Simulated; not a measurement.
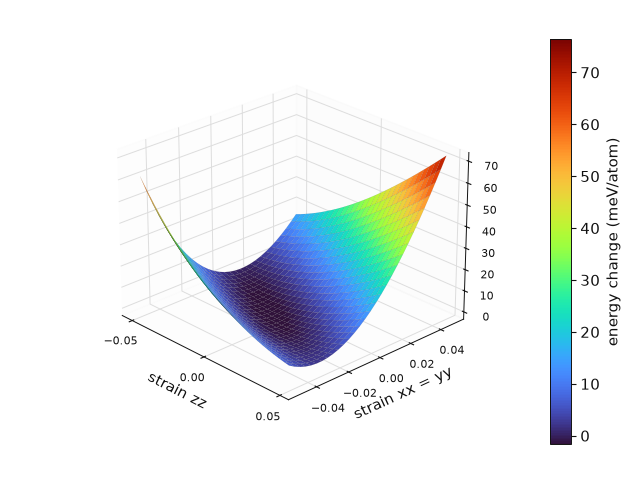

Plotted: map of the energy change over strain zz and strain xx = yy.

Computed with an electronic-structure code: biaxial strain in the xy plane and strain along z of a crystal, fractional coordinates fixed, by plane-wave density functional theory with PAW datasets, free energies less that of the undisturbed cell, pressure positive in compression. Level: PBEsol, no spin polarisation.

Q: For which of these solids was it computed?
A. K, Im-3m (No. 229), 71.8 Å³/atom
B. TiRh, P4/mmm (No. 123), 15.0 Å³/atom
C. Pt, P6_3/mmc (No. 194), 15.8 Å³/atom
D. Tl, Im-3m (No. 229), 29.3 Å³/atom

A: D, Tl: energy change from −1.62 meV/atom to 76.35 meV/atom. The others give: Pt, energy change from −17 meV/atom to 362 meV/atom; TiRh, energy change from −11 meV/atom to 256 meV/atom; K, energy change from 0.00 meV/atom to 18.62 meV/atom.

For K, limits of the calculation: reference crystal is not relaxed.

For Pt, limits of the calculation: reference crystal is not relaxed.

For TiRh, limits of the calculation: reference crystal is not relaxed.

For Tl, limits of the calculation: reference crystal is not relaxed.

Run times: 98 of the runs behind this (PBEsol single point) needed 2.5 to 14 s of wall time each (median 6.2 s), on one thread of various Arm Neoverse and Intel Xeon processors. Launch command: `dft run input.yaml --threads 1 --pin off --max-ram 2560MiB --backend cpu --events-out ev --progress --plain --runs-dir out`. The hosts were shared, and the program was a development build.
